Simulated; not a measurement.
The coordinates of a crystal:

```cif
data_structure
_symmetry_space_group_name_H-M 'P 62 2 2'
_symmetry_Int_Tables_number 180
_cell_length_a 4.5797
_cell_length_b 4.5797
_cell_length_c 6.6092
_cell_angle_alpha 90.000
_cell_angle_beta 90.000
_cell_angle_gamma 120.000
_cell_volume 120.05
loop_
_atom_site_label
_atom_site_type_symbol
_atom_site_symmetry_multiplicity
_atom_site_Wyckoff_symbol
_atom_site_fract_x
_atom_site_fract_y
_atom_site_fract_z
_atom_site_occupancy
Si1 Si 6 j 0.83640 0.67281 0.50000 1
W1 W 3 d 0.00000 0.50000 0.16667 1
```

### Describe what this structure looks like.

The structure is one of Si2W. The structure has P6_222 (No. 180) symmetry and a primitive hexagonal lattice. Counting shared atoms by their share gives 6 Si, 3 W, or 9 atoms. Neighbours within bonding distance: Si 10 and W 10. Some metal-metal contacts may not be counted.

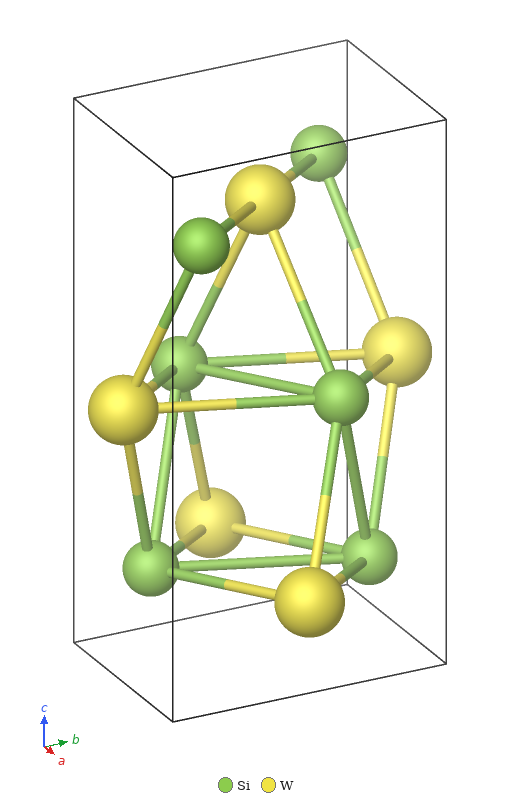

The crystal in a ball-and-stick representation, seen slightly off an axis. The edges of the conventional unit cell are marked. Colours: silicon green, tungsten yellow.

The cell started as a structure listed in the Materials Project. Earlier steps of the study, as a rule a relaxation of our own, may have changed the cell and positions, so they can lie some per cent off the listed ones. It was run through an electronic-structure code as a DFT input.

The r2SCAN single point behind this (18 atoms in its input) needed 35 s (wall time) on 2 threads of Arm Neoverse V2, with a peak memory of 1.1 GiB. The command was `dft run input.yaml --threads 2 --pin off --max-ram 5120MiB --backend cpu --events-out ev --progress --plain --runs-dir out`. The host was shared, and the program was a development build.
